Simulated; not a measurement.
Take the following structure.

```
CELL_PARAMETERS angstrom
3.00833 -5.21059 0.00000
0.00000 0.00000 -4.91283
14.22115 8.21059 0.00000
ATOMIC_POSITIONS crystal
Zr 0.00000 0.25000 0.60934
Zr 0.50000 0.25000 0.29203
Zr 0.24156 0.25000 0.76264
Zr 0.74156 0.25000 0.44533
Zr 0.75844 0.25000 0.76264
Zr 0.25844 0.25000 0.44533
Zr 0.50000 0.75000 0.70797
Zr 0.00000 0.75000 0.39066
Zr 0.25844 0.75000 0.55467
Zr 0.75844 0.75000 0.23736
Zr 0.74156 0.75000 0.55467
Zr 0.24156 0.75000 0.23736
Si 0.00000 0.75000 0.71154
Si 0.50000 0.75000 0.39423
Si 0.50000 0.25000 0.60577
Si 0.00000 0.25000 0.28846
```

Characterise the structure given above.

Chemical formula Zr$_{3}$Si. Counting shared atoms by their share gives 12 Zr, 4 Si, or 16 atoms. Si takes two kinds of site: two a cell with ten Zr at 2.97 to 3.01 Å; two a cell with twelve Zr in an anticuboctahedral arrangement at 2.97 to 3.01 Å. The contacts within bonding distance build Zr3Si layers parallel to (001).

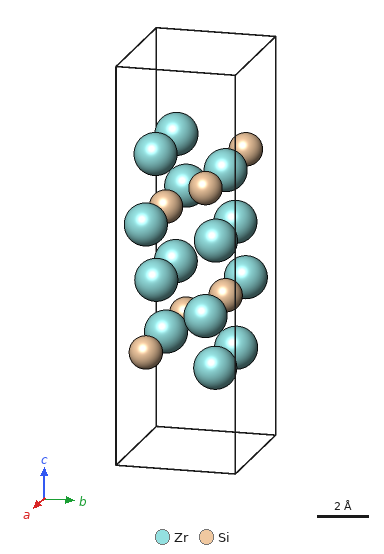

Shown here is a spheres-only view of the crystal, taken slightly off an axis. One simulation cell is framed, with atoms on its boundary repeated.

The cell started as a structure listed in the Materials Project. The crystal was then opened or pressed together across a cut. The program was used for an electronic-structure calculation on it.

The PBEsol single point behind this (16 atoms in its input) took 2.5 min on 2 threads of Intel Xeon Platinum 8259CL (Skylake/Cascade Lake), with a peak memory of 2.2 GiB. Command: `dft run input.yaml --threads 2 --pin off --max-ram 5120MiB --backend cpu --events-out ev --progress --plain --runs-dir out`. The host was shared, and the program was a development build.
